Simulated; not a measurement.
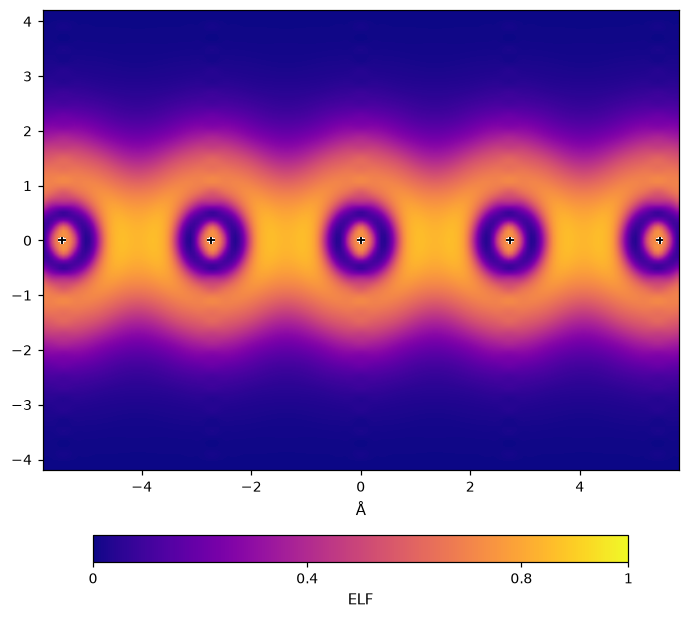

The electron localisation function on a plane through atoms (crosses mark nuclei in the plane).

Method: DFT PBE, scalar-relativistic, plane waves, PAW.

Candidates:
A. Al (slab), a = 3.86 Å, b = 3.86 Å, c = 15.00 Å, α = 90.00°, β = 90.00°, γ = 90.00°. Changed on purpose from its base cell (repeats removed: 3).
B. TaAl₃, a = 3.86 Å, b = 3.86 Å, c = 8.56 Å, α = 90.00°, β = 90.00°, γ = 90.00°. Space group I4/mmm.
C. TaP (slab), a = 3.50 Å, b = 3.50 Å, c = 22.82 Å, α = 90.00°, β = 90.00°, γ = 90.00°. 

Which system is this?

Candidate A: Al on the (110) plane of the calculation cell, a cut from vacuum to vacuum, which holds Al. Al–Al (2.73 Å): the ELF peaks at about 0.85 between the atoms.

Wall times: PBE single point (2 runs, 2 to 4 atoms), 1.7 to 4.3 s each; PBE relaxation (8 atoms), 4 min. They ran on 2 threads of Arm Neoverse V2. Each time covers all that its run computed. The hosts were shared, and the program was a development build.
